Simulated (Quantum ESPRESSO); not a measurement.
## Run report: ZrS, band-structure run

The run: band-structure run of ZrS (Fm-3m, 2 atoms in the cell). Method and program: Kohn-Sham DFT of a periodic cell, r2SCAN, SG15 PBE 1.2, no spin polarisation (Quantum ESPRESSO 7.5).

The structure derives from an entry of the Crystallography Open Database.

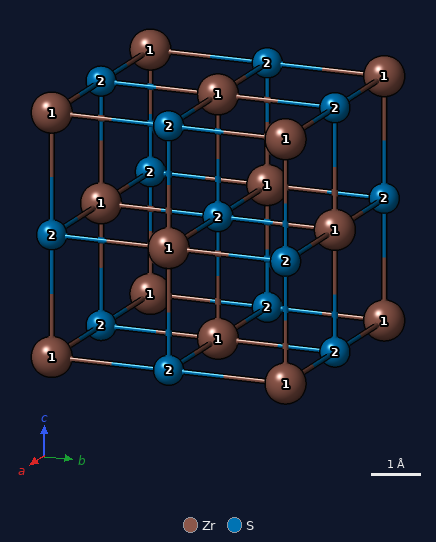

The input geometry (ball-and-stick view of the cell 4 times as large as that of the calculation, set on its symmetry axes, seen slightly off an axis; atoms are numbered from 1 in the order of the input). An atom can appear more than once, as a periodic image. Near neighbours in the periodic cell (some may lie outside the picture): Zr has 6 S at 2.62 Å; S has 6 Zr at 2.62 Å.

### Key numbers

```tsv
quantity	value
outcome	converged
space group (tolerance 0.01 Å)	Fm-3m (225)
electrons treated	18
free energy	−1572.5314 eV
Fermi energy	14.862 eV
gap on the k-point mesh	none (metallic)
pressure	−1.79 GPa
largest force (length of the vector)	under 0.001 eV/Å
hardware	2 threads of Arm Neoverse V2, 24 GiB of memory available, shared host
wall time	3.3 min (CPU time 6.6 min)
peak memory	0.22 GiB
```

### Notes

Further notes kept with the run: potentials made for another functional. Notes on the run: SCF correction compared to forces is large. Points of doubt noted for this run: coarse mesh; potentials made for another functional.

### The input
```
&CONTROL
  calculation = 'scf'
  prefix = 'pwscf'
  outdir = './tmp'
  pseudo_dir = './pseudo'
  tprnfor = .true.
  tstress = .true.
  disk_io = 'low'
/
&SYSTEM
  ibrav = 0
  nat = 2
  ntyp = 2
  ecutwfc = 66
  nbnd = 15
  input_dft = 'r2scan'
  occupations = 'smearing'
  smearing = 'fd'
  degauss = 0.00367493
  nosym = .true.
/
&ELECTRONS
  conv_thr = 1d-08
  electron_maxstep = 120
  mixing_beta = 0.5
/
ATOMIC_SPECIES
Zr    91.2240 Zr_ONCV_PBE-1.2.upf
S     32.0600 S_ONCV_PBE-1.2.upf
CELL_PARAMETERS angstrom
   0.0000000000    2.6250000000    2.6250000000
   2.6250000000    0.0000000000    2.6250000000
   2.6250000000    2.6250000000    0.0000000000
ATOMIC_POSITIONS crystal
Zr     0.0000000000    0.0000000000    0.0000000000
S      0.5000000000    0.5000000000    0.5000000000
K_POINTS automatic
7 7 7 0 0 0
```

### File bands.in
```
&CONTROL
  calculation = 'bands'
  prefix = 'pwscf'
  outdir = './tmp'
  pseudo_dir = './pseudo'
  disk_io = 'low'
  verbosity = 'high'
/
&SYSTEM
  ibrav = 0
  nat = 2
  ntyp = 2
  ecutwfc = 66
  nbnd = 15
  input_dft = 'r2scan'
  occupations = 'smearing'
  smearing = 'fd'
  degauss = 0.00367493
  nosym = .true.
/
&ELECTRONS
  conv_thr = 1d-08
  electron_maxstep = 120
  mixing_beta = 0.5
  diago_full_acc = .true.
  startingwfc = 'random'
/
ATOMIC_SPECIES
Zr    91.2240 Zr_ONCV_PBE-1.2.upf
S     32.0600 S_ONCV_PBE-1.2.upf
CELL_PARAMETERS angstrom
   0.0000000000    2.6250000000    2.6250000000
   2.6250000000    0.0000000000    2.6250000000
   2.6250000000    2.6250000000    0.0000000000
ATOMIC_POSITIONS crystal
Zr     0.0000000000    0.0000000000    0.0000000000
S      0.5000000000    0.5000000000    0.5000000000
K_POINTS crystal
60
 0.0000000000  0.0000000000  0.0000000000 1
 0.0625000000  0.0000000000  0.0625000000 1
 0.1250000000  0.0000000000  0.1250000000 1
 0.1875000000  0.0000000000  0.1875000000 1
 0.2500000000  0.0000000000  0.2500000000 1
 0.3125000000  0.0000000000  0.3125000000 1
 0.3750000000  0.0000000000  0.3750000000 1
 0.4375000000  0.0000000000  0.4375000000 1
 0.5000000000  0.0000000000  0.5000000000 1
 0.5000000000  0.0625000000  0.5625000000 1
 0.5000000000  0.1250000000  0.6250000000 1
 0.5000000000  0.1875000000  0.6875000000 1
 0.5000000000  0.2500000000  0.7500000000 1
 0.4375000000  0.3125000000  0.7500000000 1
 0.3750000000  0.3750000000  0.7500000000 1
 0.3375000000  0.3375000000  0.6750000000 1
 0.3000000000  0.3000000000  0.6000000000 1
 0.2625000000  0.2625000000  0.5250000000 1
 0.2250000000  0.2250000000  0.4500000000 1
 0.1875000000  0.1875000000  0.3750000000 1
 0.1500000000  0.1500000000  0.3000000000 1
 0.1125000000  0.1125000000  0.2250000000 1
 0.0750000000  0.0750000000  0.1500000000 1
 0.0375000000  0.0375000000  0.0750000000 1
 0.0000000000  0.0000000000  0.0000000000 1
 0.0625000000  0.0625000000  0.0625000000 1
 0.1250000000  0.1250000000  0.1250000000 1
 0.1875000000  0.1875000000  0.1875000000 1
 0.2500000000  0.2500000000  0.2500000000 1
 0.3125000000  0.3125000000  0.3125000000 1
 0.3750000000  0.3750000000  0.3750000000 1
 0.4375000000  0.4375000000  0.4375000000 1
 0.5000000000  0.5000000000  0.5000000000 1
 0.5250000000  0.4500000000  0.5250000000 1
 0.5500000000  0.4000000000  0.5500000000 1
 0.5750000000  0.3500000000  0.5750000000 1
 0.6000000000  0.3000000000  0.6000000000 1
 0.6250000000  0.2500000000  0.6250000000 1
 0.5833333333  0.2500000000  0.6666666667 1
 0.5416666667  0.2500000000  0.7083333333 1
 0.5000000000  0.2500000000  0.7500000000 1
 0.5000000000  0.2857142857  0.7142857143 1
 0.5000000000  0.3214285714  0.6785714286 1
 0.5000000000  0.3571428571  0.6428571429 1
 0.5000000000  0.3928571429  0.6071428571 1
 0.5000000000  0.4285714286  0.5714285714 1
 0.5000000000  0.4642857143  0.5357142857 1
 0.5000000000  0.5000000000  0.5000000000 1
 0.4821428571  0.4821428571  0.5357142857 1
 0.4642857143  0.4642857143  0.5714285714 1
 0.4464285714  0.4464285714  0.6071428571 1
 0.4285714286  0.4285714286  0.6428571429 1
 0.4107142857  0.4107142857  0.6785714286 1
 0.3928571429  0.3928571429  0.7142857143 1
 0.3750000000  0.3750000000  0.7500000000 1
 0.6250000000  0.2500000000  0.6250000000 1
 0.5937500000  0.1875000000  0.5937500000 1
 0.5625000000  0.1250000000  0.5625000000 1
 0.5312500000  0.0625000000  0.5312500000 1
 0.5000000000  0.0000000000  0.5000000000 1
```

Launch command:
```bash
OMP_NUM_THREADS=1 mpirun -n 2 pw.x -nk 2 -in pw.in > pw.out
OMP_NUM_THREADS=1 mpirun -n 2 pw.x -nk 2 -in bands.in > bands.out
```

### Log
```
This program is part of the open-source Quantum ESPRESSO suite
     for quantum simulation of materials; please cite
         "P. Giannozzi et al., J. Phys.:Condens. Matter 21 395502 (2009);
         "P. Giannozzi et al., J. Phys.:Condens. Matter 29 465901 (2017);
         "P. Giannozzi et al., J. Chem. Phys. 152 154105 (2020);
          URL
     in publications or presentations arising from this work. More details at

     IMPORTANT: XC functional enforced from input :
     Exchange-correlation= R2SCAN
                           (   0   0   0   0   0 497 498)
     Any further DFT definition will be discarded
     Please, verify this is what you really want

     K-points division:     npool     =       2
     Subspace diagonalization in iterative solution of the eigenvalue problem:
     a serial algorithm will be used

     G-vector sticks info
     --------------------
     sticks:   dense  smooth     PW     G-vecs:    dense   smooth      PW
     Sum         889     889    283                17573    17573    3071

     Using Slab Decomposition

     bravais-lattice index     =            0
     lattice parameter (alat)  =       7.0153  a.u.
     unit-cell volume          =     244.1263 (a.u.)^3
     number of atoms/cell      =            2
     number of atomic types    =            2
     number of electrons       =        18.00
     number of Kohn-Sham states=           15
     kinetic-energy cutoff     =      66.0000  Ry
     charge density cutoff     =     264.0000  Ry
     scf convergence threshold =      1.0E-08
     mixing beta               =       0.5000
     number of iterations used =            8  plain     mixing
     Exchange-correlation= R2SCAN
                           (   0   0   0   0   0 497 498)

     celldm(1)=   7.015250  celldm(2)=   0.000000  celldm(3)=   0.000000
     celldm(4)=   0.000000  celldm(5)=   0.000000  celldm(6)=   0.000000

     crystal axes: (cart. coord. in units of alat)
               a(1) = (   0.000000   0.707107   0.707107 )
               a(2) = (   0.707107   0.000000   0.707107 )
               a(3) = (   0.707107   0.707107   0.000000 )

     reciprocal axes: (cart. coord. in units 2 pi/alat)
               b(1) = ( -0.707107  0.707107  0.707107 )
               b(2) = (  0.707107 -0.707107  0.707107 )
               b(3) = (  0.707107  0.707107 -0.707107 )

     PseudoPot. # 1 for Zr read from file:
     Zr_ONCV_PBE-1.2.upf
     Pseudo is Norm-conserving, Zval = 12.0
     Generated using ONCVPSP code by D. R. Hamann
     Using radial grid of  602 points,  6 beta functions with:
                l(1) =   0
                l(2) =   0
                l(3) =   1
                l(4) =   1
                l(5) =   2
                l(6) =   2

     PseudoPot. # 2 for S  read from file:
     S_ONCV_PBE-1.2.upf
     Pseudo is Norm-conserving, Zval =  6.0
     Generated using ONCVPSP code by D. R. Hamann
     Using radial grid of  602 points,  4 beta functions with:
                l(1) =   0
                l(2) =   0
                l(3) =   1
                l(4) =   1

     atomic species   valence    mass     pseudopotential
     Zr               12.00    91.22400     Zr( 1.00)
     S                 6.00    32.06000     S ( 1.00)

     No symmetry found

   Cartesian axes

     site n.     atom                  positions (alat units)
         1        Zr     tau(   1) = (   0.0000000   0.0000000   0.0000000  )
         2        S      tau(   2) = (   0.7071068   0.7071068   0.7071068  )

     number of k points=   172  Fermi-Dirac smearing, width (Ry)=  0.0037

     Number of k-points >= 100: set verbosity='high' to print them.

     Dense  grid:    17573 G-vectors     FFT dimensions: (  40,  40,  40)

     WARNING: libxc functional with ID  497 depends
      on external parameters: check the user_guide of
      QE if you need to modify them or to check their
      default values.

     WARNING: libxc functional with ID  498 depends
      on external parameters: check the user_guide of
      QE if you need to modify them or to check their
      default values.

     Initial potential from superposition of free atoms

     starting charge      17.8370, renormalised to      18.0000
     Starting wfcs are random

     Self-consistent Calculation

     iteration #  1     ecut=    66.00 Ry     beta= 0.50
     Davidson diagonalization with overlap
     ethr =  1.00E-02,  avg # of iterations =  8.7

     total energy              =    -115.51093691 Ry
     estimated scf accuracy    <       2.59342859 Ry

     iteration #  2     ecut=    66.00 Ry     beta= 0.50
     Davidson diagonalization with overlap
     ethr =  1.00E-02,  avg # of iterations =  1.0

     total energy              =    -115.57175377 Ry
     estimated scf accuracy    <       0.56190676 Ry

     iteration #  3     ecut=    66.00 Ry     beta= 0.50
     Davidson diagonalization with overlap
     ethr =  3.12E-03,  avg # of iterations =  1.0

     total energy              =    -115.57766399 Ry
     estimated scf accuracy    <       0.01868652 Ry

     iteration #  4     ecut=    66.00 Ry     beta= 0.50
     Davidson diagonalization with overlap
     ethr =  1.04E-04,  avg # of iterations =  3.9

     total energy              =    -115.57883050 Ry
     estimated scf accuracy    <       0.00040352 Ry

     iteration #  5     ecut=    66.00 Ry     beta= 0.50
     Davidson diagonalization with overlap
     ethr =  2.24E-06,  avg # of iterations =  6.6

     total energy              =    -115.57892113 Ry
     estimated scf accuracy    <       0.00002193 Ry

     iteration #  6     ecut=    66.00 Ry     beta= 0.50
     Davidson diagonalization with overlap
     ethr =  1.22E-07,  avg # of iterations =  2.3

     total energy              =    -115.57892706 Ry
     estimated scf accuracy    <       0.00000426 Ry

     iteration #  7     ecut=    66.00 Ry     beta= 0.50
     Davidson diagonalization with overlap
     ethr =  2.37E-08,  avg # of iterations =  2.0

     total energy              =    -115.57892795 Ry
     estimated scf accuracy    <       0.00000029 Ry

     iteration #  8     ecut=    66.00 Ry     beta= 0.50
     Davidson diagonalization with overlap
     ethr =  1.59E-09,  avg # of iterations =  2.7

     total energy              =    -115.57892803 Ry
     estimated scf accuracy    <       0.00000002 Ry

     iteration #  9     ecut=    66.00 Ry     beta= 0.50
     Davidson diagonalization with overlap
     ethr =  8.51E-11,  avg # of iterations =  2.8

     End of self-consistent calculation

     Number of k-points >= 100: set verbosity='high' to print the bands.

     the Fermi energy is    14.8621 ev

!    total energy              =    -115.57892803 Ry
     estimated scf accuracy    <          1.6E-09 Ry
     smearing contrib. (-TS)   =      -0.00089468 Ry
     internal energy E=F+TS    =    -115.57803335 Ry

     The total energy is F=E-TS. E is the sum of the following terms:
     one-electron contribution =     -16.14877179 Ry
     hartree contribution      =      16.14925419 Ry
     xc contribution           =     -16.57735100 Ry
     ewald contribution        =     -99.00116474 Ry

     convergence has been achieved in   9 iterations

     Forces acting on atoms (cartesian axes, Ry/au):

     atom    1 type  1   force =    -0.00000000   -0.00000017   -0.00000012
     atom    2 type  2   force =     0.00000000    0.00000017    0.00000012

     Total force =     0.000000     Total SCF correction =     0.000004
     SCF correction compared to forces is large: reduce conv_thr to get better values

     Computing stress (Cartesian axis) and pressure

          total   stress  (Ry/bohr**3)                   (kbar)     P=      -17.86
  -0.00012138  -0.00000000   0.00000000          -17.86       -0.00        0.00
  -0.00000000  -0.00012139  -0.00000000           -0.00      -17.86       -0.00
   0.00000000  -0.00000000  -0.00012138            0.00       -0.00      -17.86

=------------------------------------------------------------------------------=
   JOB DONE.
=------------------------------------------------------------------------------=
```

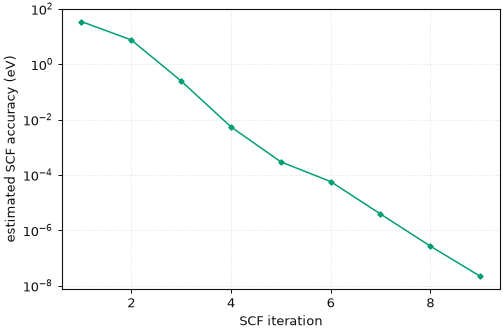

Convergence of the self-consistent field: estimated SCF accuracy against the iteration. The field takes 9 iterations in all.
